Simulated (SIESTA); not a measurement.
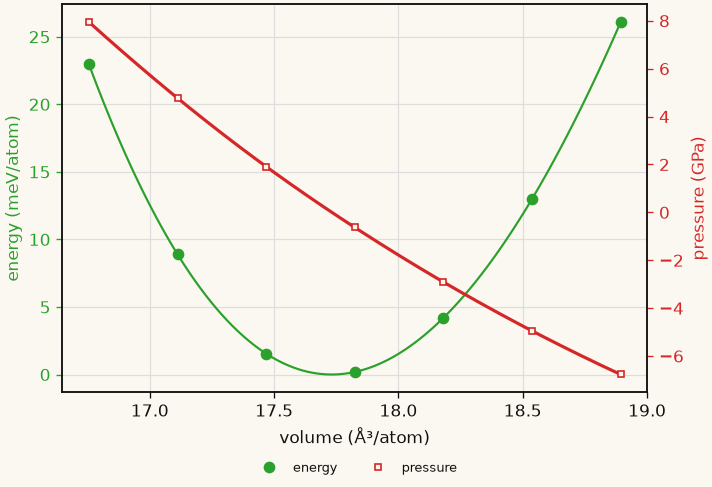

The plot gives the computed energy and pressure against volume for Bi₂SO₂, space group Pnnm (No. 58).

Structure:
```
Bi S O
1.0
     3.87730    0.00000    0.00000
     0.00000   11.96369    0.00000
     0.00000    0.00000    3.84260
Bi S O
4 2 4
Direct
  0.08066 0.35612 0.00000
  0.91934 0.64388 0.00000
  0.58066 0.14388 0.50000
  0.41934 0.85612 0.50000
  0.50000 0.50000 0.50000
  0.00000 0.00000 0.00000
  0.05900 0.24911 0.50000
  0.94100 0.75089 0.50000
  0.55900 0.25089 0.00000
  0.44100 0.74911 0.00000
```

How it was computed, with SIESTA 5.4.2: DFT in numerical atomic orbitals with pseudopotentials, no spin polarisation; energies at scaled volumes of the given cell, shape and fractions fixed, counted from the fit's minimum, third-order Birch-Murnaghan fit. Level: LDA.

- k mesh: 5×2×5
- occupations: Fermi–Dirac
- smearing width: 0.05 eV
- potentials: PseudoDojo 0.4 standard, converted to PSML, two zetas on semicore shells
- program settings: basis DZP, mesh cutoff 800 Ry

> What equilibrium volume and bulk modulus follow from the curve?

A third-order Birch–Murnaghan fit gives V0 = 17.73 Å³/atom, B0 = 123 GPa and B′ = 4.6.

> Read off the course of the pressure.

It falls from 7.95 GPa at volume 16.76 Å³/atom to −6.77 GPa at 18.89 Å³/atom, and changes sign near 17.74 Å³/atom.

Note: mulliken charges of long orbitals; spin-orbit coupling left out, heavy elements; the atomic fractions, and in a volume scan the shape, are frozen while scaling, which makes layered, chain and framework solids too stiff.

Time and hardware: the LDA equation of state behind this (10 atoms in its input) needed 23 min on one thread of Arm Neoverse V1. The host was shared with other jobs, which can slow a run.
